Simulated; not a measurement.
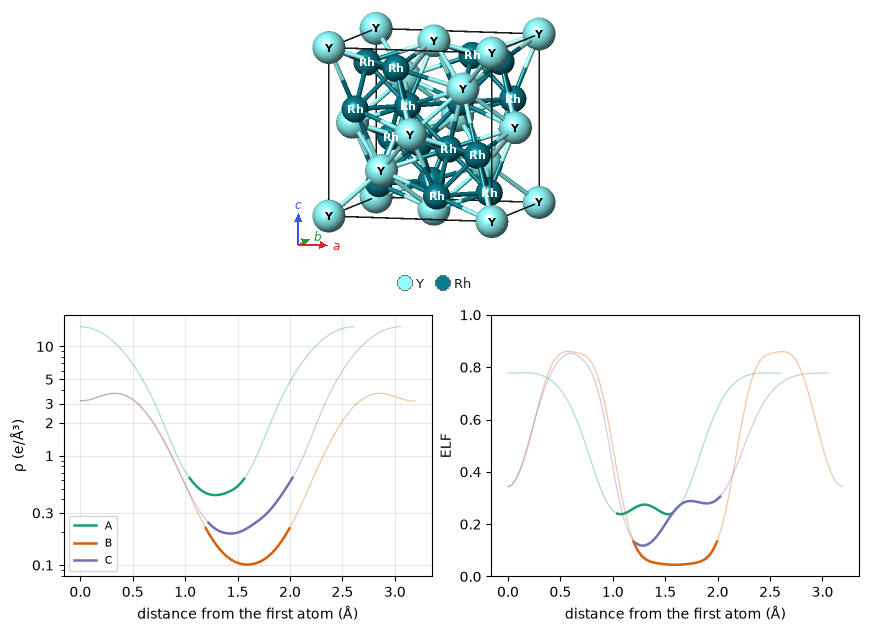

YRh₂. Valence charge density (pseudo) and electron localisation function along straight lines between neighbouring atoms. Thin, pale parts lie inside the atomic spheres. The structure is drawn too.

Space group Fd-3m; changed on purpose from its base cell (volume × 0.97); computed pressure about 6 GPa in this cell; computed without spin polarisation.

These are results of an electronic-structure code, DFT PBEsol, scalar-relativistic, plane waves, PAW, not measurements.

Core electrons are frozen (PAW), and the valence fields are smoothed inside the atomic spheres.

Input

```
crystal:
  lattice:
    - [0.0, 3.6842162612, 3.6842162612]
    - [3.6842162612, 0.0, 3.6842162612]
    - [3.6842162612, 3.6842162612, 0.0]
  atoms:
    - { symbol: "Y", position: [0.5, 0.5, 0.5] }
    - { symbol: "Y", position: [0.75, 0.75, 0.75] }
    - { symbol: Rh, position: [0.125, 0.125, 0.125] }
    - { symbol: Rh, position: [0.625, 0.125, 0.125] }
    - { symbol: Rh, position: [0.125, 0.125, 0.625] }
    - { symbol: Rh, position: [0.125, 0.625, 0.125] }
basis:
  ecutwfc: 420
kpoints:
  mp_grid: { grid: [8, 8, 8] }
hamiltonian:
  xc: pbesol
scf:
  occupations: { method: gaussian, width: 0.1 }
output:
  forces: true
  stress: true
  eigenvalues: true
  write_density: true
  write_potential: true
  elf: true
  volumetric_format: npy
```

Launched as:

```sh
dft run input.yaml --threads 1 --pin off --max-ram 2560MiB --backend cpu --events-out ev --progress --plain --runs-dir out
```

Below, planes, directions and counts refer to the conventional cell (a = 7.37 Å, b = 7.37 Å, c = 7.37 Å, α = 90.00°, β = 90.00°, γ = 90.00°).

### Which curve belongs to which contact (Rh–Rh, Y–Rh and Y–Y)? The first atom named is at distance zero.

Curve A: Rh–Rh (2.61 Å): the density is about 0.44 e/Å³ at the midpoint; the ELF is about 0.25 at the midpoint (no shared electron pair shows on this line). Curve B: Y–Y (3.19 Å): ρ at the midpoint is about 0.1 e/Å³; the ELF is about 0.05 at the midpoint; no localised pair shows between them. Curve C: Y–Rh (3.05 Å): ρ is about 0.2 e/Å³ halfway; the ELF is about 0.20 at the midpoint: no localised pair shows between them.

Time and hardware: the PBEsol single point behind this (6 atoms in its input) took 13 s on one thread of Intel Xeon Platinum 8259CL (Skylake/Cascade Lake), with a peak memory of 0.5 GiB. The host was shared with other jobs. The program was a development build.
